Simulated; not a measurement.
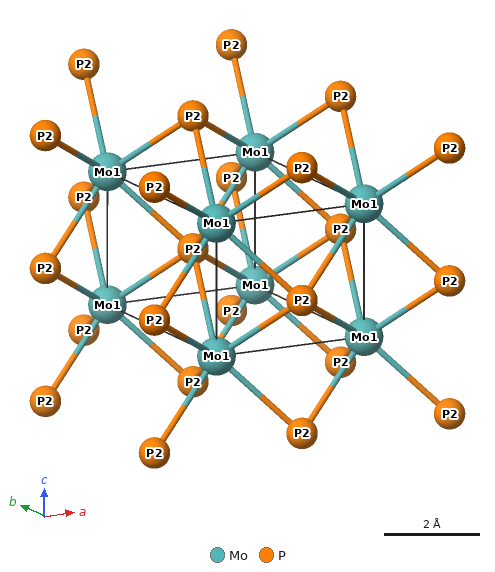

A crystal of MoP (set up in P-6m2), before the relaxation. The picture is a ball-and-stick view of the cell of the calculation, seen from a free direction.

These are results of an electronic-structure code, DFT PBE+D3(BJ), scalar-relativistic, plane waves, PAW, not measurements.

Input
```yaml
crystal:
  lattice:
    - [3.2230000535, 0.0, 0.0]
    - [-1.6115000268, 2.7911999227, 0.0]
    - [0.0, 0.0, 3.191]
  atoms:
    - { symbol: Mo, position: [0.0, 0.0, 0.0] }
    - { symbol: P, position: [0.3333333333, 0.6666666667, 0.5] }
basis:
  ecutwfc: 420
kpoints:
  mp_grid: { grid: [18, 18, 14] }
hamiltonian:
  xc: pbe
  dispersion: d3bj
scf:
  occupations: { method: gaussian, width: 0.1 }
output:
  forces: true
  stress: true
  eigenvalues: true
relax:
  adjacent_minimum: "off"
  f_tol: 0.005
  max_steps: 80
  cell: { stress_tol: 0.05 }
```

Command:
```bash
dft run input.yaml --threads 4 --pin off --max-ram 10240MiB --backend cpu --events-out ev --progress --plain --runs-dir out
```

> Predict the outcome.

The atoms keep their places relative to the cell (all moves are under 0.005 Å). Cell: a = b 3.223 → 3.199 Å (−0.8 %), c 3.191 → 3.175 Å (−0.5 %). Volume −2.0 %. Near-neighbour distances that change, for instance: Mo1–P2 2.451 → 2.435 Å. The space group stays P-6m2 (No. 187). The energy falls by 4.1 meV per atom in 3 accepted moves (4 points after the start). All forces vanish by symmetry, so only the cell relaxes. Pressure: −4.54 GPa at the start and 0.00 GPa at the end. At 1 point the geometry stayed and the basis and grid were re-selected for the new cell (energy shift of 0.1 meV per atom at most each time). The run took 15 s on 4 threads of Intel(R) Xeon(R) Platinum 8375C CPU @ 2.90GHz (Ice Lake), with other jobs on the host, peak memory 0.53 GiB.

History of the run:

```tsv
step	E − E(0), meV/atom	pressure, GPa	volume, Å³/atom	note
0	0.00	-4.54	14.353	
1	-3.43	1.36	13.972	
2	-4.15	0.03	14.068	
3	-4.16	0.00	14.067	
4	-4.09	0.00	14.067	same geometry, new basis
```
